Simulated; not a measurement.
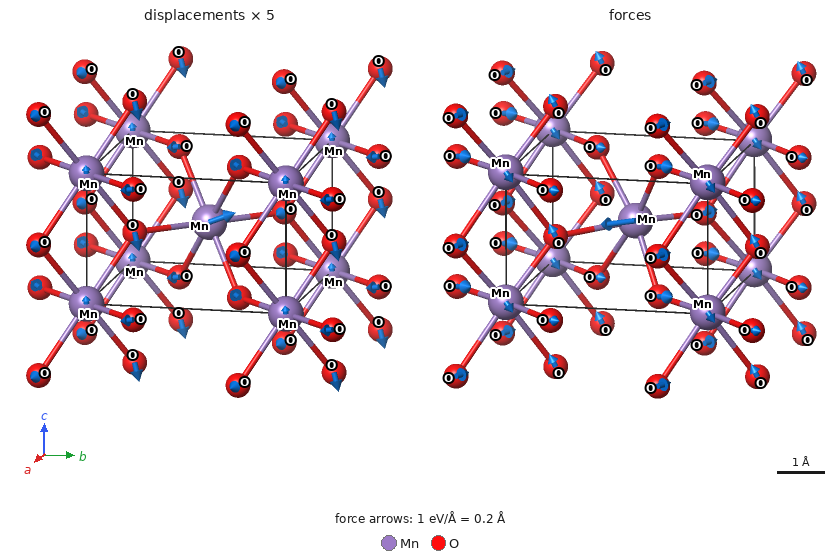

Left: solid MnO2 (built on the MnO2-type type), with blue arrows for the displacements applied to it (without the part that the change of the cell carries along). Right: the displaced structure with the computed forces. Besides, the cell is strained by +1.2 % roughly along [−1 3 0], −0.2 % roughly along [1 0 −2], −0.8 % along [3 1 3] (volume +0.2 %). The picture is a ball-and-stick view of the cell of the calculation, seen slightly off an axis.

All numbers below come from DFT r2SCAN, scalar-relativistic, plane waves, PAW. Settings: plane-wave cutoff 500 eV; k-point mesh 6 × 6 × 10; occupations gaussian; smearing width 0.05 eV; collinear spin.

Q: Where do the forces point?

A: Atoms are displaced by up to 0.13 Å (root mean square over those that move 0.08 Å) relative to the cell. No relaxation follows. Near-neighbour distances before and after: Mn–O 1.875 → 1.737 to 2.011 Å, Mn–O 1.888 → 1.760 to 1.975 Å. The space group (tolerance 0.01 Å) goes from P4_2/mnm (No. 136) to P1 (No. 1). Energy change: +97.8 meV per atom. The pressure goes from 0.0 to 3.6 GPa. The principal stresses (compression positive) are 7.2 GPa roughly along [0 1 3], 4.8 GPa roughly along [3 0 −1], −1.3 GPa along [0 3 −2]. The largest force is 4.8 eV/Å, on a Mn atom. The forces mostly point back along the displacements (cosine −0.91). The absolute magnetisation per cell goes from 5.86 to 5.77 μB (net moment 0.00 and 0.00 μB).

Wall time of the runs with 6 atoms in the input: r2SCAN single point, 72 s; r2SCAN elastic-constant run, 7.6 min. They ran on 4 threads of Arm Neoverse V2. Launch command: `dft run input.yaml --threads 4 --pin off --max-ram 7168MiB --backend cpu --events-out ev --progress --plain --runs-dir out`. This isn't a like-for-like benchmark. The hosts were shared, and the program was a development build.
